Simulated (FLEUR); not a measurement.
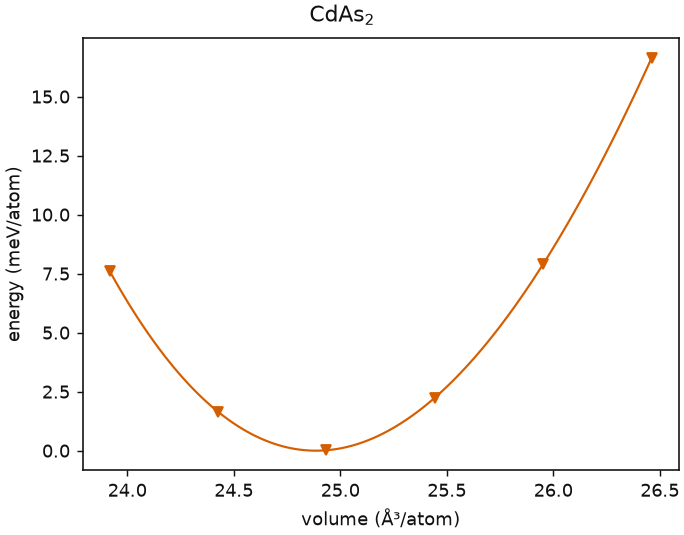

The picture above shows the energy against volume for CdAs₂, space group I4_122 (No. 98).

Cell as given: a = 6.155 Å, b = 6.155 Å, c = 6.155 Å, α = 98.47°, β = 98.47°, γ = 134.85°; 6 atoms.

How it was computed, with FLEUR MaX-R8.1 (later development tree): all-electron LAPW DFT, no spin polarisation; energies at scaled volumes of the given cell, shape and fractions fixed, counted from the fit's minimum, third-order Birch-Murnaghan fit. Level: PBEsol.

- k mesh: 7×7×7
- occupations: Fermi–Dirac
- smearing width: 0.05 eV
- potentials: all electron
- program settings: basis FLAPW, kmax 4.73 1/bohr

Tabulate the plotted points.

| volume (Å³/atom) | energy (meV/atom) |
| --- | --- |
| 23.92 | 7.61 |
| 24.43 | 1.64 |
| 24.94 | 0.02 |
| 25.44 | 2.25 |
| 25.95 | 7.91 |
| 26.46 | 16.64 |

Caveats: the atomic fractions, and in a volume scan the shape, are frozen while scaling, which makes layered, chain and framework solids too stiff.
